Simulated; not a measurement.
Single-point calculation, with input and output: BaTiO3 (part 1 of 2)

BaTiO3 (slab, 20 atoms in the cell), computed with DFT PBE, scalar-relativistic, plane waves, PAW, no spin polarisation.

The structure derives from an entry of the Crystallography Open Database. It belongs to a series of runs on one base structure; here: extra bands: 30. Figures and captions count atoms from 1; the log counts them from 0 in places.

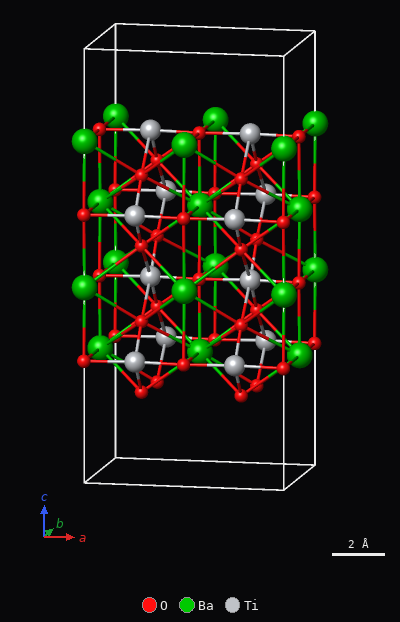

The input geometry (ball-and-stick view of the 2 × 1 repeat of the cell, with the vacuum cut short, seen slightly off an axis). An atom can appear more than once, as a periodic image.

**The input**
```yaml
crystal:
  lattice:
    - [3.9723905776, 0.0, 0.0]
    - [0.0, 5.8317985777, 0.0]
    - [0.0, 0.0, 25.1654943037]
  atoms:
    - { symbol: O, position: [0.5, 0.734765332, 0.2980271283] }
    - { symbol: O, position: [0.5, 0.234765332, 0.3018849624] }
    - { symbol: Ba, position: [0.0, 0.5115969532, 0.3573870206] }
    - { symbol: Ti, position: [0.5, 0.0278060061, 0.3573870206] }
    - { symbol: O, position: [0.0, 0.9872863766, 0.3573870206] }
    - { symbol: O, position: [0.5, 0.234765332, 0.4128890787] }
    - { symbol: O, position: [0.5, 0.734765332, 0.4167469128] }
    - { symbol: Ba, position: [0.0, 0.0115969532, 0.4722489709] }
    - { symbol: Ti, position: [0.5, 0.5278060061, 0.4722489709] }
    - { symbol: O, position: [0.0, 0.4872863766, 0.4722489709] }
    - { symbol: O, position: [0.5, 0.734765332, 0.5277510291] }
    - { symbol: O, position: [0.5, 0.234765332, 0.5316088632] }
    - { symbol: Ba, position: [0.0, 0.5115969532, 0.5871109213] }
    - { symbol: Ti, position: [0.5, 0.0278060061, 0.5871109213] }
    - { symbol: O, position: [0.0, 0.9872863766, 0.5871109213] }
    - { symbol: O, position: [0.5, 0.234765332, 0.6426129794] }
    - { symbol: O, position: [0.5, 0.734765332, 0.6464708136] }
    - { symbol: Ba, position: [0.0, 0.0115969532, 0.7019728717] }
    - { symbol: Ti, position: [0.5, 0.5278060061, 0.7019728717] }
    - { symbol: O, position: [0.0, 0.4872863766, 0.7019728717] }
basis:
  ecutwfc: 420
kpoints:
  mp_grid: { grid: [7, 5, 1] }
hamiltonian:
  xc: pbe
scf:
  occupations: { method: gaussian, width: 0.05 }
  n_extra_bands: 30
output:
  forces: true
  stress: true
  eigenvalues: true
efield:
  axis: 3
  dipole_correction: true
  ramp_width: 0.04
```

Hardware: 2 threads of Arm Neoverse V2, 24 GiB of memory available, shared host.

Command:
```bash
dft run input.yaml --threads 2 --pin off --max-ram 5120MiB --backend cpu --events-out ev --progress --plain --runs-dir out
```

**What the program printed**
```
scf.n_extra_bands = 30 over 80 filled bands (N_el = 160.0): the run solves 110 bands
Engine: dft, aarch64-unknown-linux-gnu
Pseudopotentials: kind: paw
Pseudopotential: O, paw, valence charge 6, recommended cutoff 420 eV (normal), O.paw
Pseudopotential: Ba, paw, valence charge 10, recommended cutoff 420 eV (normal), Ba.paw
Pseudopotential: Ti, paw, valence charge 12, recommended cutoff 420 eV (normal), Ti.paw
Functional definition: PBE
  parameter kappa = 0.804
  parameter beta = 0.06672455060314922
  exchange = pbe_x(kappa = kappa, mu = beta*pi^2/3)
  correlation = pbe_c(beta = beta)
Crystal: 20 atoms, lattice volume = 582.988 Å³
Basis set: ecut = 420 eV, 11443 PW (Γ), exchange–correlation on 54×80×360 points (8 copies of the dense FFT grid, shifted against one another)
Bands: 110, of which v1, the nominal top of the filled ones, is band 80 counted from 1 (79 counted from 0)
Symmetry: 2 space group operations
Space group: Pm (ITA 6), of the structure as read, at distance tolerance 8.4e-5 Å
k-points: 12 of 35 (time reversal used)
Non-local potential: O, projectors of the file, l = 0: 2, l = 1: 2, l = 2: 1
Non-local potential: Ba, projectors of the file, l = 0: 3, l = 1: 2, l = 2: 2, l = 3: 2
Non-local potential: Ti, projectors of the file, l = 0: 3, l = 1: 2, l = 2: 3, l = 3: 1
PAW form: soft (Blöchl's): semilocal exchange-correlation on the pseudo side does not see the compensation charge
PAW one-centre angular grid: O, 110 points (default); XC on 64 Gauss nodes
PAW one-centre angular grid: Ba, 194 points (default); XC on 64 Gauss nodes
PAW one-centre angular grid: Ti, 590 points (default); XC on 64 Gauss nodes
Initial density: superposition of atomic densities (neutral atoms: chi_scale 0, normalization atom), corrected by the library's trained network
Initial wavefunctions: pseudopotential atomic-orbital guess
Functional: x = pbe(κ = 0.804, μ = 0.2195149727645171), c = pbe(β = 0.06672455060314922)
SCF iter   1: F=—  HF=-40627.764768 eV  |F-HF|=—  |Δ(HF+E_count)|=         —  Δρ=1.44e-2  dr2=1.78e0  ethr=1.77e-3  p=0.683 e·Å  D=2.12e-1 V/Å  ΔV_dip=-5.34 eV  dr2_dipole=1.11e-1  V_vac-E_F(+/−)=3.23/8.57 eV  ⟨swp⟩=8.4  Hψ=6988  notcnv=0  defer=138
efield: sawtooth ramp at fractional position 0.9800 (placed from the atoms, in the widest stretch of the axis that holds none; the zero of the levels goes with the place), width 0.0400; the density the first Hamiltonian is built on has a dipole p = 0.683 e·Å; the dipole correction subtracts the counter field D = 2.12e-1 V/Å, which shifts the + side's vacuum level by -5.34 eV against the − side's; the planar-averaged density in the ramp window peaks in size at 4.2e-5 e/Å³
preconditioner: auto → LDOS  [metal: Δε(μ)=0.020 eV  Ē_g=10.929 eV  σ=0.050 eV  W_gap=0.22  n_scr=114 (ndim 8)  ℏωp=16.8 eV  f_vac=0.483  D(μ)=18.51/eV (n_scr^D=144)  β→1.0]
SCF iter   2: F=—  HF=-40627.742776 eV  |F-HF|=—  |Δ(HF+E_count)|=   2.20e-2  Δρ=2.08e-2  dr2=1.60e0  ethr=1.11e-3  p=0.713 e·Å  D=2.21e-1 V/Å  ΔV_dip=-5.57 eV  dr2_dipole=2.21e-2  V_vac-E_F(+/−)=3.18/8.75 eV  ⟨swp⟩=2.0  Hψ=1608  notcnv=0  defer=261
SCF iter   3: F=—  HF=-40627.689088 eV  |F-HF|=—  |Δ(HF+E_count)|=   5.37e-2  Δρ=6.93e-3  dr2=3.64e-1  ethr=1.00e-3  p=0.709 e·Å  D=2.20e-1 V/Å  ΔV_dip=-5.54 eV  dr2_dipole=8.32e-2  V_vac-E_F(+/−)=3.18/8.72 eV  ⟨swp⟩=1.1  Hψ=1060  notcnv=0  defer=261
SCF iter   4: F=—  HF=-40627.701373 eV  |F-HF|=—  |Δ(HF+E_count)|=   1.23e-2  Δρ=2.05e-3  dr2=1.02e-1  ethr=2.27e-4  p=0.710 e·Å  D=2.20e-1 V/Å  ΔV_dip=-5.54 eV  dr2_dipole=4.54e-2  V_vac-E_F(+/−)=3.16/8.71 eV  ⟨swp⟩=2.0  Hψ=1201  notcnv=0  defer=261
SCF iter   5: F=—  HF=-40627.705357 eV  |F-HF|=—  |Δ(HF+E_count)|=   3.98e-3  Δρ=2.04e-3  dr2=2.40e-2  ethr=6.38e-5  p=0.715 e·Å  D=2.22e-1 V/Å  ΔV_dip=-5.59 eV  dr2_dipole=6.47e-3  V_vac-E_F(+/−)=3.14/8.73 eV  ⟨swp⟩=1.6  Hψ=1125  notcnv=0  defer=261
SCF iter   6: F=—  HF=-40627.704601 eV  |F-HF|=—  |Δ(HF+E_count)|=   7.56e-4  Δρ=1.09e-3  dr2=8.74e-3  ethr=1.50e-5  p=0.717 e·Å  D=2.23e-1 V/Å  ΔV_dip=-5.60 eV  dr2_dipole=2.08e-4  V_vac-E_F(+/−)=3.13/8.73 eV  ⟨swp⟩=1.9  Hψ=1254  notcnv=0  defer=261
SCF iter   7: F=—  HF=-40627.704762 eV  |F-HF|=—  |Δ(HF+E_count)|=   1.62e-4  Δρ=7.50e-4  dr2=5.03e-3  ethr=5.46e-6  p=0.717 e·Å  D=2.23e-1 V/Å  ΔV_dip=-5.60 eV  dr2_dipole=3.01e-6  V_vac-E_F(+/−)=3.13/8.73 eV  ⟨swp⟩=1.8  Hψ=1179  notcnv=0  defer=261
SCF iter   8: F=—  HF=-40627.704919 eV  |F-HF|=—  |Δ(HF+E_count)|=   1.56e-4  Δρ=5.20e-4  dr2=2.44e-3  ethr=3.14e-6  p=0.718 e·Å  D=2.23e-1 V/Å  ΔV_dip=-5.61 eV  dr2_dipole=3.75e-5  V_vac-E_F(+/−)=3.12/8.73 eV  ⟨swp⟩=2.0  Hψ=1302  notcnv=0  defer=261
SCF iter   9: F=—  HF=-40627.704905 eV  |F-HF|=—  |Δ(HF+E_count)|=   1.36e-5  Δρ=3.59e-4  dr2=1.21e-3  ethr=1.52e-6  p=0.719 e·Å  D=2.23e-1 V/Å  ΔV_dip=-5.61 eV  dr2_dipole=2.55e-5  V_vac-E_F(+/−)=3.12/8.73 eV  ⟨swp⟩=1.9  Hψ=1263  notcnv=0  defer=261
SCF iter  10: F=—  HF=-40627.704973 eV  |F-HF|=—  |Δ(HF+E_count)|=   6.75e-5  Δρ=2.86e-4  dr2=8.69e-4  ethr=7.57e-7  p=0.719 e·Å  D=2.23e-1 V/Å  ΔV_dip=-5.61 eV  dr2_dipole=5.10e-5  V_vac-E_F(+/−)=3.12/8.73 eV  ⟨swp⟩=1.8  Hψ=1295  notcnv=0  defer=261
SCF iter  11: F=—  HF=-40627.704938 eV  |F-HF|=—  |Δ(HF+E_count)|=   3.43e-5  Δρ=2.18e-4  dr2=4.69e-4  ethr=5.43e-7  p=0.719 e·Å  D=2.23e-1 V/Å  ΔV_dip=-5.61 eV  dr2_dipole=3.18e-5  V_vac-E_F(+/−)=3.12/8.73 eV  ⟨swp⟩=1.6  Hψ=1227  notcnv=0  defer=261
SCF iter  12: F=—  HF=-40627.704938 eV  |F-HF|=—  |Δ(HF+E_count)|=   4.10e-9  Δρ=1.58e-4  dr2=2.21e-4  ethr=2.93e-7  p=0.718 e·Å  D=2.23e-1 V/Å  ΔV_dip=-5.61 eV  dr2_dipole=2.30e-5  V_vac-E_F(+/−)=3.12/8.73 eV  ⟨swp⟩=2.0  Hψ=1379  notcnv=0  defer=261
SCF iter  13: F=—  HF=-40627.704962 eV  |F-HF|=—  |Δ(HF+E_count)|=   2.39e-5  Δρ=1.04e-4  dr2=7.69e-5  ethr=1.38e-7  p=0.718 e·Å  D=2.23e-1 V/Å  ΔV_dip=-5.61 eV  dr2_dipole=1.60e-6  V_vac-E_F(+/−)=3.12/8.73 eV  ⟨swp⟩=1.6  Hψ=1114  notcnv=0  defer=261
SCF iter  14: F=—  HF=-40627.704913 eV  |F-HF|=—  |Δ(HF+E_count)|=   4.90e-5  Δρ=6.24e-5  dr2=7.00e-5  ethr=4.81e-8  p=0.718 e·Å  D=2.23e-1 V/Å  ΔV_dip=-5.61 eV  dr2_dipole=3.20e-5  V_vac-E_F(+/−)=3.12/8.73 eV  ⟨swp⟩=2.0  Hψ=2047  notcnv=0  defer=261
SCF iter  15: F=—  HF=-40627.704908 eV  |F-HF|=—  |Δ(HF+E_count)|=   4.76e-6  Δρ=3.07e-5  dr2=1.85e-5  ethr=4.37e-8  p=0.718 e·Å  D=2.23e-1 V/Å  ΔV_dip=-5.61 eV  dr2_dipole=9.97e-6  V_vac-E_F(+/−)=3.12/8.73 eV  ⟨swp⟩=1.3  Hψ=1065  notcnv=0  defer=261
SCF iter  16: F=—  HF=-40627.704910 eV  |F-HF|=—  |Δ(HF+E_count)|=   1.22e-6  Δρ=2.17e-5  dr2=5.43e-6  ethr=1.15e-8  p=0.718 e·Å  D=2.23e-1 V/Å  ΔV_dip=-5.61 eV  dr2_dipole=2.60e-6  V_vac-E_F(+/−)=3.12/8.73 eV  ⟨swp⟩=1.9  Hψ=1367  notcnv=0  defer=261
SCF iter  17: F=—  HF=-40627.704914 eV  |F-HF|=—  |Δ(HF+E_count)|=   4.76e-6  Δρ=1.04e-5  dr2=9.18e-7  ethr=3.39e-9  p=0.718 e·Å  D=2.23e-1 V/Å  ΔV_dip=-5.61 eV  dr2_dipole=2.63e-7  V_vac-E_F(+/−)=3.12/8.73 eV  ⟨swp⟩=2.0  Hψ=1605  notcnv=0  defer=261
SCF iter  18: F=—  HF=-40627.704917 eV  |F-HF|=—  |Δ(HF+E_count)|=   2.28e-6  Δρ=3.85e-6  dr2=1.55e-7  ethr=5.74e-10  p=0.718 e·Å  D=2.23e-1 V/Å  ΔV_dip=-5.61 eV  dr2_dipole=2.08e-8  V_vac-E_F(+/−)=3.12/8.73 eV  ⟨swp⟩=2.2  Hψ=1440  notcnv=0  defer=261
SCF iter  19: F=-40627.704917 eV  HF=-40627.704917 eV  |F-HF|=1.17e-7  |Δ(HF+E_count)|=   3.14e-7  Δρ=2.72e-6  dr2=5.93e-8  ethr=6.25e-11  p=0.718 e·Å  D=2.23e-1 V/Å  ΔV_dip=-5.61 eV  dr2_dipole=1.93e-9  V_vac-E_F(+/−)=3.12/8.73 eV  ⟨swp⟩=21.2  Hψ=9517  notcnv=0
WARN: efield: at this solve's end the planar-averaged density reaches 1.12e-5 e/Å³ inside the ramp window [0.9403, 0.0597] (bound 1e-5 e/Å³); the window's nearer edge stands 6.00 Å from this solve's nearest atom along the axis. Its work functions, free energy, forces, stress, dipole, levels and responses can be off, and this figure does not tell by how much. A short vacuum, a low `basis.ecutwfc` or `basis.ecutrho_ratio` and negative occupations (`scf.occupations.method`) can put density there. See the manual's quickstart, § The vacuum guard
SCF 1 converged in 19 iterations: F = -40627.704917 eV  dr2 = 5.93e-8
  greatest PAW one-centre occupation: 0.999 electrons in one spin orbital (limit 2), on the Ti atom at site 8 (counted from 0), in its partial waves of l = 0
```

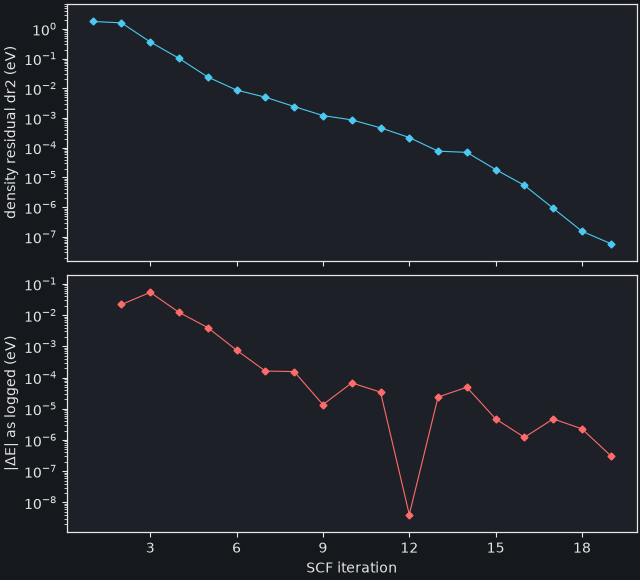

Convergence of the self-consistent field: density residual dr2 and size of the energy change against the SCF iteration. The residual falls at every step.

```
SCF converged after 19 iterations
Free energy (F): -40627.704917 eV
Harris-Foulkes:  -40627.704917 eV  (|F-HF|=1.17e-7)
Internal energy: -40627.667912 eV  (E = F + TS)
E sigma→0 (E₀):  -40627.686415 eV
Entropy (-TS):   -0.037005 eV (-1.850 meV/atom)
Fermi energy:    1.920776 eV
Dipole field:    D = 0.223028 V/Å  (p = 0.718551 e·Å, saw-weighted, corrected)
Work function:   Φ+ = 3.1220 eV   Φ− = 8.7348 eV
Levels:          The Fermi level and band energies are counted from a zero that moves with the ramp; work functions are not
Vacuum region:   at the solve's end the planar-averaged density reaches 1.12e-5 e/Å³ inside the ramp window [0.9403, 0.0597] (bound 1e-5 e/Å³)
--- Per-component energies (eV) ---
  E_band       = -2097.766392
  E_kinetic    = 3856.806100
  E_local      = -132354.175613  (includes V_loc(G=0)·N_el)
  E_nonlocal   = 821.371588
  E_hartree    = 64497.214439
  E_xc         = -1953.763176
  E_vxc        = -2167.863469  (∫ρ·V_xc dr)
  E_paw        = -26978.296854  (= ΣΔE_a)
  E_vpaw       = -1237.349134  (= ΣTr[D̂ρ^β])
  E_aug_tail   = 0.029401  (compensation charges beyond the density's cutoff)
  E_efield     = 0.080128  (sawtooth field / dipole correction)
  E_vefield    = -11.020640  (∫n·V_field dr)
  E_ewald      = 51483.066075
  E_smearing   = -0.037005  (= −TS)
  E_closure    = -0.000000  (closes the sum)
  Σ components = -40627.704917   (vs F -40627.704917, Δ=0.00e0)
```

Run time: the PBE single point behind this (20 atoms in its input) took 72 s (wall time) on 2 threads of Arm Neoverse V2. The machine was shared with other jobs. The program was a development build.
